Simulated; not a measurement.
System: TaRu, space group Pm-3m, 2 atoms in the cell.

Space group Pm-3m (No. 221). a = 3.174 Å, b = 3.174 Å, c = 3.174 Å, α = 90.00°, β = 90.00°, γ = 90.00°
```json
{"atom": "Ta", "site": "1b", "symmetry": "m-3m", "x": "0.5000", "y": "0.5000", "z": "0.5000"}
{"atom": "Ru", "site": "1a", "symmetry": "m-3m", "x": "0.0000", "y": "0.0000", "z": "0.0000"}
```

Computed with an electronic-structure code: DFT PBEsol, scalar-relativistic, plane waves, PAW, no spin polarisation, 14×14×14 k mesh, 420 eV cutoff, Gaussian smearing of 0.1 eV.

Predict the main features of the band structure and density of states. The path is Γ–X–M–Γ–R–X|R–M.

A metal: bands cross the Fermi level along this path. Bands cross the Fermi level on every line of the path. At X the nearest levels lie 0.05 eV below and 0.79 eV above the Fermi level. The density of states at the Fermi level isn't well fixed here: it changes fast, and within 0.3 eV it runs from 0.81 to 4.1 per eV and cell.

The cell is at −8 GPa in this functional. Spin-orbit coupling is left out, which matters for Ta. The run has no spin polarisation, and a density of states this high at the Fermi level may favour a magnetic state.

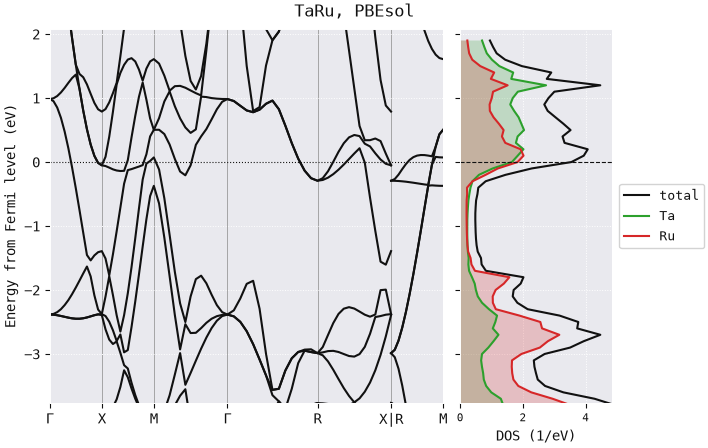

Band structure and density of states. Energies are counted from the Fermi level. The partial curves are projected on Löwdin-orthogonalised atomic shells.

Run time: the PBEsol single point behind this (2 atoms in its input) took 27 s of wall time on one thread (processor not recorded). The program was a development build.
